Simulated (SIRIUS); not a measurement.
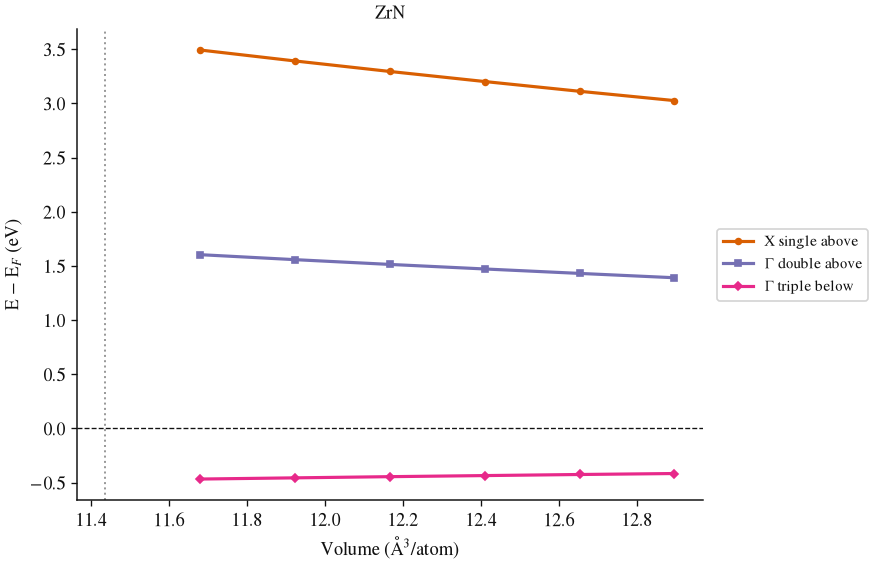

Levels at named k points against volume, from the Fermi level of each run. Each is named by its point, its degeneracy (spin aside) and its side of the Fermi level at the middle volume, where it is the nearest level on that side. One run is left out (dotted line).

System: rocksalt ZrN, space group Fm-3m, 2 atoms in the primitive cell. The cell is scaled at fixed shape and fractional positions; at the middle volume, cubic a = 4.600 Å. SIRIUS; LDA, all-electron FP-LAPW, no spin polarisation, no spin-orbit coupling, 10×10×10 k mesh.

```csv
volume,X single above (eV),Γ double above (eV),Γ triple below (eV)
11.68 Å³/atom,3.49,1.60,−0.47
11.92 Å³/atom,3.39,1.56,−0.46
12.17 Å³/atom,3.29,1.51,−0.45
12.41 Å³/atom,3.20,1.47,−0.43
12.65 Å³/atom,3.11,1.43,−0.42
12.90 Å³/atom,3.03,1.39,−0.42
```

**Estimate the levels at 11.44 Å³/atom.**

Fits against the logarithm of the volume give +3.59 eV for X single above, +1.65 eV for Γ double above and −0.48 eV for Γ triple below. The run gives +3.60, +1.65 and −0.48 eV; the largest miss is 0.01 eV.

**Does any of these levels cross the Fermi level?**

No: each stays on its side over the whole range; the nearest approach is 0.42 eV.

An odd number of electrons without spin polarisation forces a metal. The Fermi level is that of this mesh and smearing.

Cost: 7 timed runs behind this (LDA equation of state; inputs of 2 atoms) took 53 to 66 s of wall time each (median 56 s), on one thread of Arm Neoverse V2. The hosts were shared with other jobs, which can slow a run.
